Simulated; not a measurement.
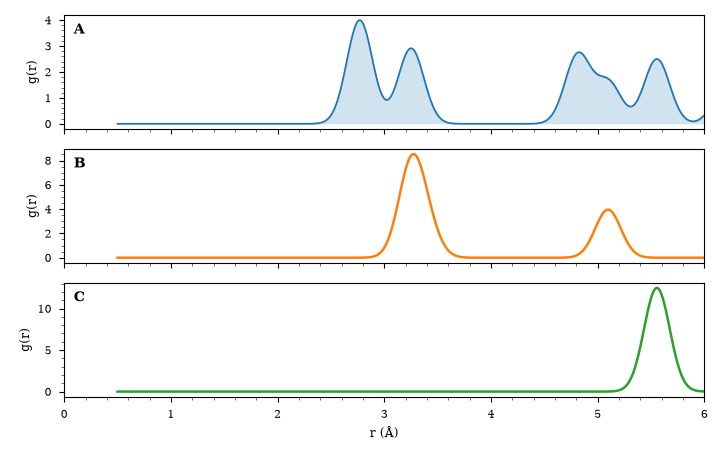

Partial pair correlation functions g(r) computed from the static structure of CaAu5, each distance broadened by a Gaussian of σ = 0.12 Å. Basis of the simulation: the geometry relaxed with the program, DFT PBE, scalar-relativistic, plane waves, PAW.

```
Ca Au
1.0
     7.86333    0.00000    0.00000
     0.00000    7.86333    0.00000
     0.00000    0.00000    7.86333
Ca Au
4 20
Direct
  0.00000 0.00000 0.00000
  0.00000 0.50000 0.50000
  0.50000 0.00000 0.50000
  0.50000 0.50000 0.00000
  0.62471 0.12471 0.12471
  0.87529 0.37529 0.12471
  0.25000 0.25000 0.25000
  0.37529 0.12471 0.87529
  0.12471 0.37529 0.87529
  0.62471 0.62471 0.62471
  0.87529 0.87529 0.62471
  0.25000 0.75000 0.75000
  0.37529 0.62471 0.37529
  0.12471 0.87529 0.37529
  0.12471 0.12471 0.62471
  0.37529 0.37529 0.62471
  0.75000 0.25000 0.75000
  0.87529 0.12471 0.37529
  0.62471 0.37529 0.37529
  0.12471 0.62471 0.12471
  0.37529 0.87529 0.12471
  0.75000 0.75000 0.25000
  0.87529 0.62471 0.87529
  0.62471 0.87529 0.87529
```

**Which pair of elements belongs to which panel?**

panel A is Au–Au (first distance 2.77–2.79 Å); panel B is Ca–Au (first distance 3.26 Å); panel C is Ca–Ca (first distance 5.56 Å).

**Tabulate the first and second shells, merging distances less than 0.12 Å apart and averaging over sites.**

| pair | first shell (Å) | neighbours in it | second shell (Å) | neighbours in the second |
| --- | --- | --- | --- | --- |
| Au–Au | 2.77–2.79 | 4.8 Au per Au | 3.26 | 4.8 |
| Ca–Au | 3.26 | 12 Au per Ca | 3.40 | 4 |
| Ca–Ca | 5.56 | 12 Ca per Ca | beyond the range | – |

The PBE cell relaxation behind this (6 atoms in its input) needed 46 s on one thread of Intel Xeon 6975P-C (Granite Rapids), with a peak memory of 0.48 GiB. The command was `dft run input.yaml --threads 1 --pin off --max-ram 2048MiB --backend cpu --events-out ev --progress --plain --runs-dir out`. The host was shared, and the program was a development build.
